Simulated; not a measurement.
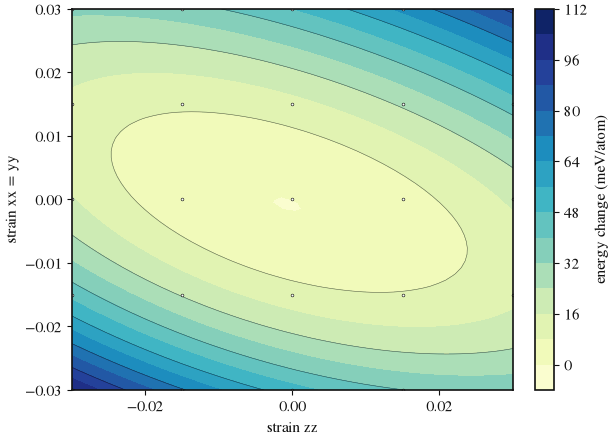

The figure shows the map of the energy change over strain zz and strain xx = yy.

Method: biaxial strain in the xy plane and strain along z of a crystal, fractional coordinates fixed, by plane-wave density functional theory with PAW datasets, free energies less that of the undisturbed cell, pressure positive in compression. Level: r2SCAN, no spin polarisation.

### For which of these solids was it computed?
A. Ti, P6_3/mmc (No. 194), 17.7 Å³/atom
B. Ag, P6_3/mmc (No. 194), 17.3 Å³/atom
C. Rh, Fm-3m (No. 225), 13.8 Å³/atom

C, Rh: energy change from 0 meV/atom to 105 meV/atom. The others give: Ti, energy change from −2.10 meV/atom to 68.26 meV/atom; Ag, energy change from 0.00 meV/atom to 52.40 meV/atom.

For Rh, limits of the calculation: reference crystal is not relaxed.

For Ti, limits of the calculation: reference crystal is not relaxed.

Time and hardware: 75 of the runs behind this (r2SCAN single point) took 4.4 to 31 s of wall time each (median 14 s), on 1 to 2 threads of various AMD EPYC, Arm Neoverse and Intel Xeon processors. The hosts were shared, and the program was a development build.
